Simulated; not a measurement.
Here is a crystal structure:

```yaml
crystal:
  lattice:
    - [3.94834, 0.00000, 0.00000]
    - [0.00000, 3.94834, 0.00000]
    - [0.00000, 0.00000, 16.37210]
  atoms:
    - { symbol: Ti, position: [0.00000, 0.00000, 0.88161] }
    - { symbol: Al, position: [0.00000, 0.00000, 0.37492] }
    - { symbol: Al, position: [0.50000, 0.00000, 0.00000] }
    - { symbol: Al, position: [0.00000, 0.50000, 0.00000] }
    - { symbol: Ti, position: [0.00000, 0.00000, 0.11839] }
    - { symbol: Al, position: [0.50000, 0.50000, 0.12508] }
    - { symbol: Al, position: [0.50000, 0.00000, 0.25000] }
    - { symbol: Al, position: [0.00000, 0.50000, 0.25000] }
    - { symbol: Ti, position: [0.50000, 0.50000, 0.38161] }
    - { symbol: Al, position: [0.50000, 0.50000, 0.87492] }
    - { symbol: Al, position: [0.00000, 0.50000, 0.50000] }
    - { symbol: Al, position: [0.50000, 0.00000, 0.50000] }
    - { symbol: Ti, position: [0.50000, 0.50000, 0.61839] }
    - { symbol: Al, position: [0.00000, 0.00000, 0.62508] }
    - { symbol: Al, position: [0.00000, 0.50000, 0.75000] }
    - { symbol: Al, position: [0.50000, 0.00000, 0.75000] }
```

**What does this file describe?**

The formula is TiAl3. The structure has I4/mmm (No. 139) symmetry and a body-centred tetragonal lattice. The cell comprises 4 formula units: 4 Ti, 12 Al. Ti is coordinated by twelve Al in a cuboctahedral arrangement at 2.77 to 2.92 Å. Al sits among eight Al and four Ti in a cuboctahedral arrangement (2.79 to 2.84 Å to Al, 2.77 to 2.92 Å to Ti). The bonds build a three-dimensional framework.

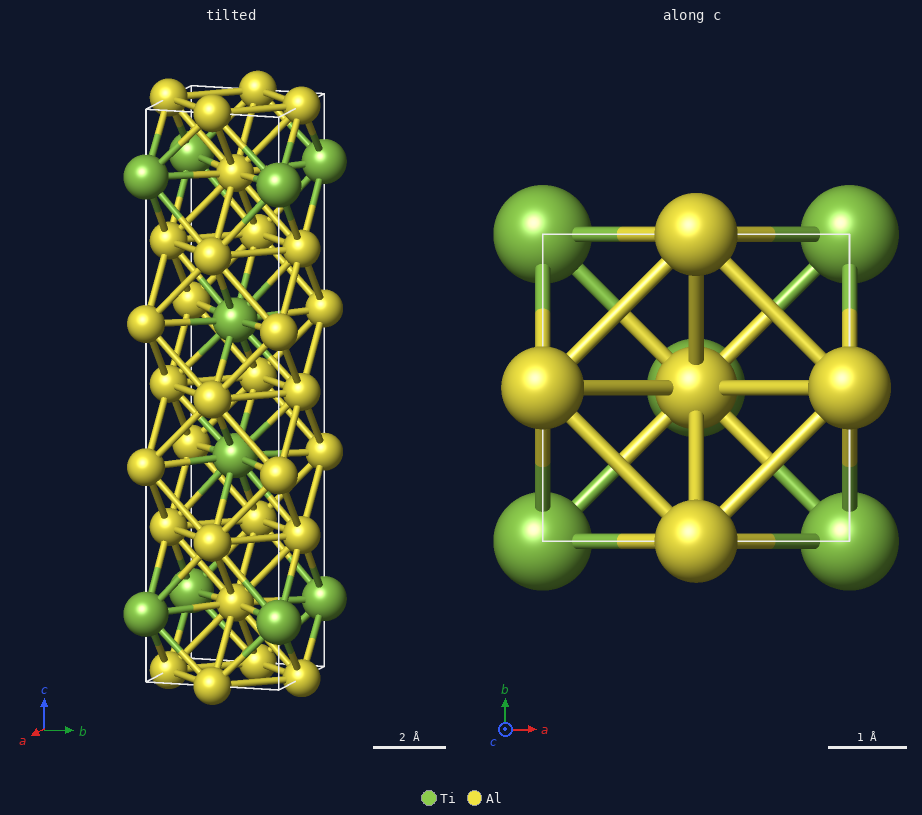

Ball-and-stick representation of a periodic structure, projected slightly off an axis and along the c axis. The outline marks the conventional unit cell. Colours: titanium green, aluminium yellow.

The initial geometry was a structure based on an entry of the Materials Project. Earlier steps of the study may have refined or changed the cell and positions. The program was used for an electronic-structure calculation on it.

The PBEsol single point behind this (16 atoms in its input) took 31 s (wall time) on 4 threads of AMD EPYC 7R43 (Zen 3), with a peak memory of 1.3 GiB. The command was `dft run input.yaml --threads 4 --pin off --max-ram 11264MiB --backend cpu --events-out ev --progress --plain --runs-dir out`. The host was shared, so the time is rough. The program was a development build.
